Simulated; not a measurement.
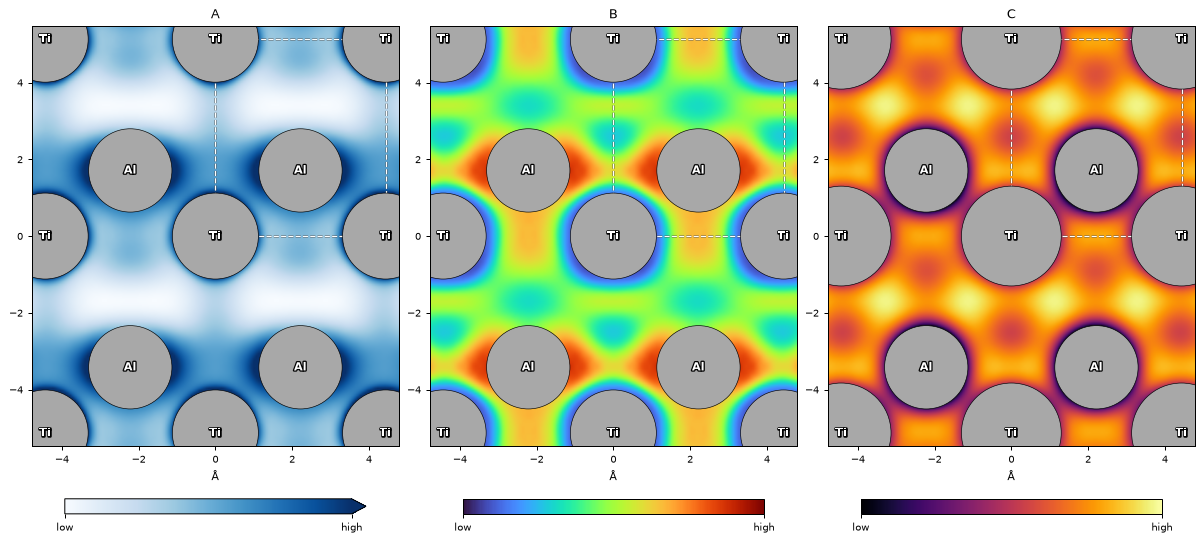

TiAl: 3 fields on the (110) plane of the conventional cell, with unlabelled colour scales. Grey discs cover the atomic cores.

Space group P-6m2; a structure from a database of computed crystals, not necessarily the ambient phase; changed on purpose from its base cell (strain +0.040 along x and y, -0.040 along z, atoms carried along); computed pressure about −3 GPa in this cell; computed without spin polarisation.

Theory: DFT PBEsol, scalar-relativistic, plane waves, PAW.

```yaml
crystal:
  lattice:
    - [2.96173, 0.00000, 0.00000]
    - [-1.48087, 2.56494, 0.00000]
    - [0.00000, 0.00000, 4.43515]
  atoms:
    - { symbol: Ti, position: [0.00000, 0.00000, 0.00000] }
    - { symbol: Al, position: [0.33333, 0.66667, 0.50000] }
```

Match the panels to the quantities (electron localisation function, electrostatic potential energy of an electron and valence pseudo-density).

Answer. Panel A: valence pseudo-density. Panel B: electron localisation function. Panel C: electrostatic potential energy of an electron (low next to the atoms, rising into the space between them). From the grid: Ti–Al (2.80 Å): ρ at the midpoint is about 0.21 e/Å³; the ELF is about 0.40 at the midpoint.

Run time: the PBEsol single point behind this (2 atoms in its input) took 5.3 s (wall time) on 2 threads of Intel Xeon 6975P-C (Granite Rapids), with a peak memory of 0.56 GiB. Command: `dft run input.yaml --threads 2 --pin off --max-ram 5120MiB --backend cpu --events-out ev --progress --plain --runs-dir out`. The host was shared, so the time is rough. The program was a development build.
